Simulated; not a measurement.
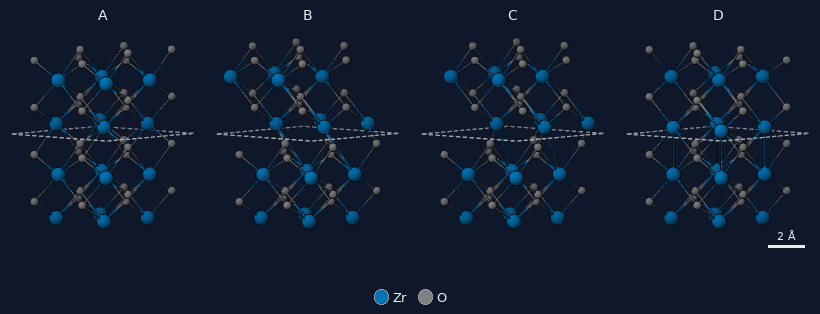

Frames of a one-coordinate scan of a crystal of ZrO2 (P4_2/nmc). A ball-and-stick model of the layers on both sides of the dashed plane, seen from the side, nearly along that plane.

Method: DFT PBE, scalar-relativistic, plane waves, PAW. Settings: plane-wave cutoff 420 eV; k-point mesh 6 × 6 × 2; occupations gaussian; smearing width 0.05 eV; no spin polarisation. Energies (free energies at the smearing named) are counted from the relaxed crystal.

> Which coordinate changes from frame to frame?

The crystal above a cut along the (0 0 1) plane of the conventional cell (between a plane of O below and one of Zr above, 1.02 Å apart) is slid rigidly by fractions of an in-plane lattice vector 5.12 Å long (a generalised stacking fault). In the frames the slip is 0.00 (A), 0.167 (B), 0.333 (C), 0.50 (D). One cut stands in each cell, which starts 10.6 Å high; nothing is relaxed, and the dashed outline marks the cut. Their energies are 0 mJ/m², 2384 mJ/m², 4834 mJ/m², 5326 mJ/m².

Run times: 7 of the runs behind this (PBE single point; inputs of 12 atoms) needed 5.3 to 15 s of wall time each (median 13 s), on 2 threads of Arm Neoverse V2. The hosts were shared, and the program was a development build.
